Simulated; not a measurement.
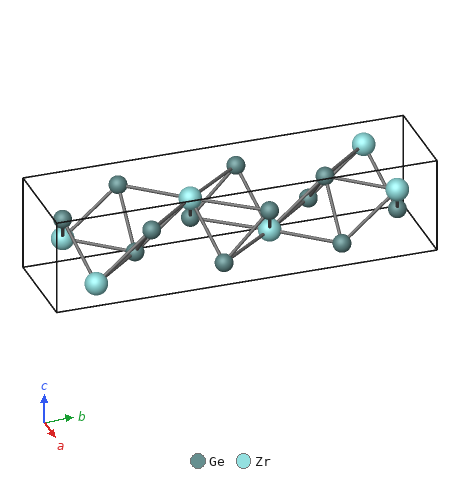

ZrGe2, space group Cmcm (No. 63), a = 3.807 Å, b = 15.046 Å, c = 3.778 Å, α = 90.00°, β = 90.00°, γ = 90.00°

| site | Wyckoff | x | y | z |
| --- | --- | --- | --- | --- |
| Ge1 | 4c | 0.0000 | 0.7502 | 0.2500 |
| Zr | 4c | 0.5000 | 0.6044 | 0.2500 |
| Ge2 | 4c | 0.5000 | 0.9401 | 0.2500 |

Origin: the geometry relaxed (final pressure about 3 GPa) with DFT, PAW plane waves, pbe.

### Compute the Voronoi cell of each site (no radii): faces and volume.

| site | faces above 1 % of the sphere | volume (Å³) | solid angle by neighbour (%) |
| --- | --- | --- | --- |
| Ge1 | 12 | 17.87 | Ge 65 Zr 35 |
| Zr | 12 | 18.19 | Ge 95 Zr 5 |
| Ge2 | 12 | 18.05 | Zr 61 Ge 39 |

Weighted by multiplicity the volumes add up to the cell volume, 216.4 Å³.

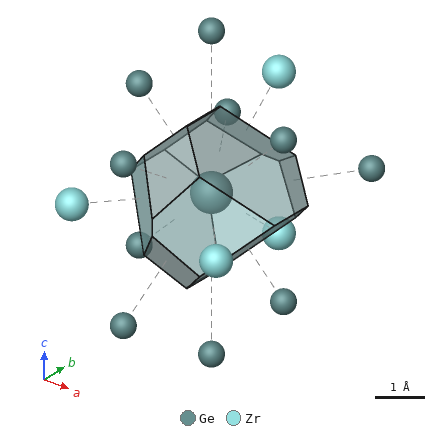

The computed Voronoi cell of Ge1, with the neighbours that bound it.

The run behind this (6 atoms in its input) needed 28 s (wall time) on 2 threads of Intel Xeon 6975P-C (Granite Rapids), with a peak memory of 0.5 GiB. The host was shared, and the program was a development build.
